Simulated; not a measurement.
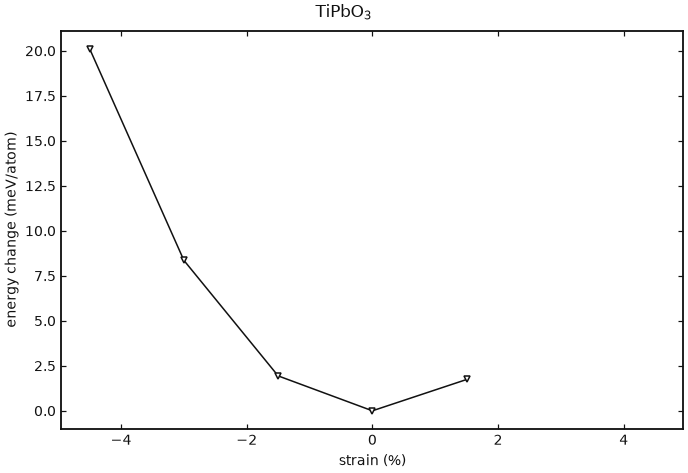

The plot gives the computed energy change against strain for TiPbO₃, space group Pm-3m (No. 221).

Cell as given: a = 3.967 Å, b = 3.967 Å, c = 3.967 Å, α = 90.00°, β = 90.00°, γ = 90.00°; 5 atoms.

How it was computed, with an electronic-structure code: energy, stress and cell of a relaxed crystal along a series of strains, atoms and what the cell freedom names relaxed within the symmetry; plane waves with PAW datasets, Γ-centred k mesh; energies extrapolated to zero smearing. Level: PBE, no spin polarisation.

```json
{"setting": "wave cutoff", "value": "420 eV"}
{"setting": "k mesh", "value": "8×8×8"}
{"setting": "occupations", "value": "Gaussian"}
{"setting": "smearing width", "value": "0.02 eV"}
{"setting": "strain kind", "value": "uniaxial along c"}
{"setting": "cell freedom", "value": "lengths a and b free, angles held"}
```

The points at strain 3.0 % and 4.5 % are left out of the plot. What values does the calculation give there?

| strain (%) | energy change (meV/atom) |
| --- | --- |
| 3.0 | 6.58 |
| 4.5 | 14.07 |

Wall-clock times with 5 atoms in the input: PBE single point, 1.7 s; PBE cell relaxation (6 runs), 15 to 24 s each. They ran on one thread of Intel Xeon 6975P-C (Granite Rapids). The times give a sense of scale, and aren't a controlled comparison. The hosts were shared with other jobs. The program was a development build.
